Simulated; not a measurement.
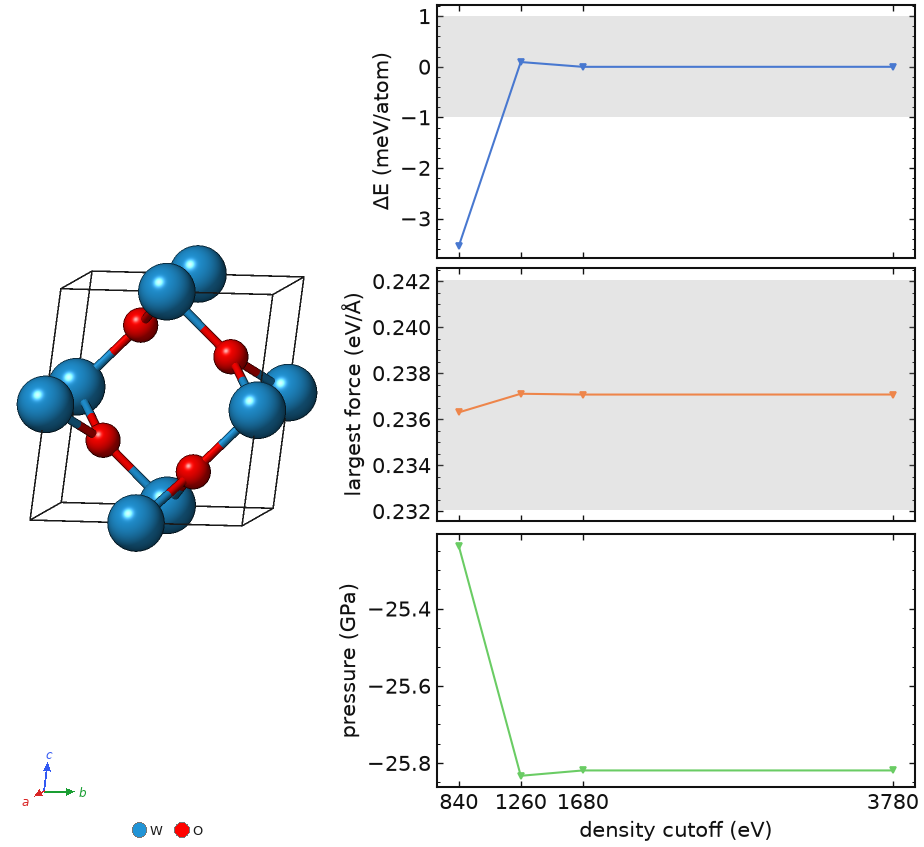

Beside the plot: the structure in its conventional cell.

One cell, run at 4 values of the density cutoff.
System: WO₂ (P2_1/c, 6 atoms in the cell).
Method: DFT PBEsol, scalar-relativistic, plane waves, PAW; cutoff 420 eV, 14×8×8 k-mesh, Gaussian smearing of 0.1 eV.
ΔE is the free energy less its value at the largest setting, 3780 eV.
Dashed lines or grey bands mark the tolerance: 1 meV/atom and 0.005 eV/Å.
The atoms sit off their equilibrium sites.

### From which setting is the free energy converged to 1 meV/atom?

The free energy is within 1 meV/atom of the largest setting's value from 1260 eV on. It is off by −3.5 meV/atom at 840 eV.

### How does the largest force behave (tolerance 0.005 eV/Å)?

The largest force is within 0.005 eV/Å of the largest setting's value at every setting shown, 840 eV included. The largest deviation is 0.0008 eV/Å.

### How does the pressure behave (tolerance 0.1 GPa)?

The pressure is within 0.1 GPa of the largest setting's value from 1260 eV on. It is −25.24 GPa at 840 eV and −25.82 GPa at 3780 eV.

Cost: 4 timed runs behind this (PBEsol single point; inputs of 6 atoms) took 30 to 64 s of wall time each, on one thread of Intel Xeon at 2.7 GHz. Launch command: `dft run input.yaml --threads 1 --pin off --max-ram 2560MiB --backend cpu --events-out ev --progress --plain --runs-dir out`. The hosts were shared with other jobs. The program was a development build.
